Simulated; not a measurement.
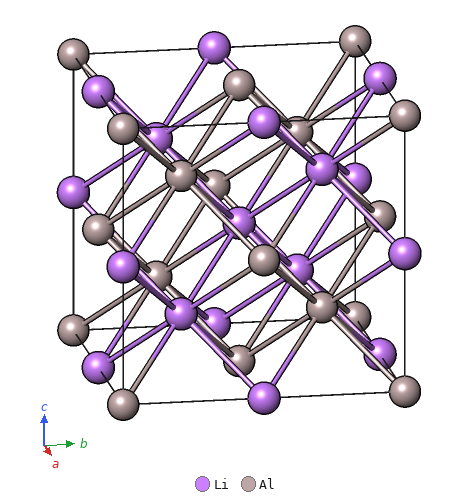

This ball-and-stick model is shown slightly off an axis. The conventional unit cell is drawn as a box.

The composition is LiAl.

Question: Give the coordination environment of Li.

Answer: Each Li has four Li and four Al in a cubic arrangement.

Question: Describe the environment of the Al atoms.

Answer: Four Li and four Al in a cubic arrangement.

Question: What is the topology of the bonding, in broad terms?

Answer: The bonds build a three-dimensional framework.

It goes back to a structure listed in the Materials Project. The cell was then strained or its atoms displaced on purpose. It went into a calculation with the program.

Timing: the PBE single point behind this (4 atoms in its input) took 1.5 s of wall time on one thread (processor not recorded). The program was a development build.
